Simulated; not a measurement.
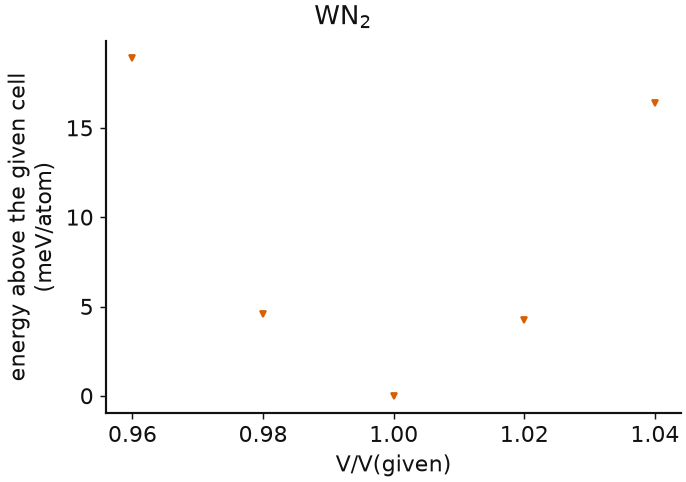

Plotted: energy above the given cell against V/V(given) for WN₂, space group P6_3/mmc (No. 194).

Starting cell:
```
N W
1.0
     2.91072    0.00000    0.00000
    -1.45536    2.52076    0.00000
     0.00000    0.00000    7.74071
N W
4 2
Cartesian
  0.0000 0.0000 7.0407
  0.0000 0.0000 0.7001
  0.0000 0.0000 3.1703
  0.0000 0.0000 4.5704
  0.0000 1.6805 5.8055
  1.4554 0.8403 1.9352
```

Computed with an electronic-structure code: plane-wave density functional theory, PAW datasets, Gaussian smearing 0.05 eV: equation of state, the given zero-pressure cell scaled in volume with shape and atoms relaxed (as far as symmetry leaves them free). Level: r2SCAN with D3(BJ)-ATM, no spin polarisation. The state reached is without moments.

exact exchange fraction 0; fraction rule fixed; exchange screening 0 1/Å; wave cutoff 500 eV; k mesh 10×10×4.

V(given) is 9.47 Å³/atom.

From this curve and the settings, what does the calculation give for the pressure at the same points?

The pressure falls from 16.59 GPa at V/V(given) 0.96 to −13.42 GPa at 1.04, and changes sign near 1.00.

| V/V(given) | pressure (GPa) |
| --- | --- |
| 0.96 | 16.59 |
| 0.98 | 7.86 |
| 1.00 | 0.01 |
| 1.02 | −7.06 |
| 1.04 | −13.42 |

Keep in mind: no spin-orbit coupling, which matters for these elements.

Cost: 5 of the runs behind this (inputs of 6 atoms) took 12 to 15 s of wall time each (median 15 s), on 4 threads of Arm Neoverse V1. Launch command: `dft run input.yaml --threads 4 --pin off --max-ram 8192MiB --backend cpu --events-out ev --progress --plain --runs-dir out`. The hosts were shared, so the times are rough. The program was a development build.
